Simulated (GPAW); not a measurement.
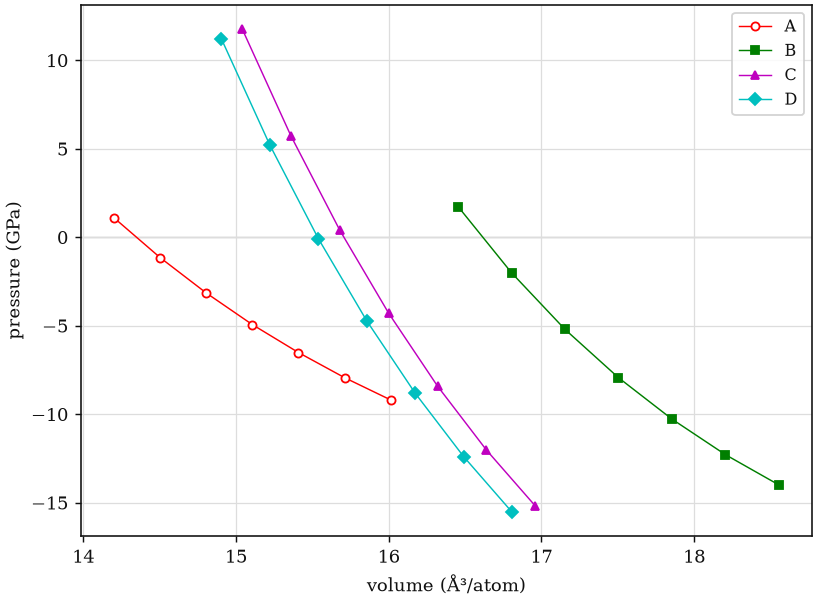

The figure shows the pressure against volume, with one curve for each compound, for AgAu₃, Al₃Cu, InPt₃ and SnPt₃ (all in space group Pm-3m (No. 221)). The labels are replaced by letters.

How it was computed, with GPAW 26.7.0: PAW DFT in plane waves, on a grid or in atomic orbitals, no spin polarisation; energies at scaled volumes of the given cell, shape and fractions fixed, counted from the fit's minimum, third-order Birch-Murnaghan fit. Level: LDA.

k mesh 7×7×7; occupations Fermi–Dirac; smearing width 0.05 eV; potentials GPAW PAW data sets (gpaw data 1.2.1); wave cutoff 600 eV.

**Which letter stands for which compound?**

A: Al3Cu; B: AgAu3; C: SnPt3; D: InPt3.

Caveats: spin-orbit coupling left out, heavy elements (AgAu3, SnPt3, InPt3).

Cost: 4 timed runs behind this (LDA equation of state; inputs of 4 atoms) needed 4.3 to 7.8 min of wall time each, on one thread of various Arm Neoverse and Intel Xeon processors. The hosts were shared with other jobs, which can slow a run.
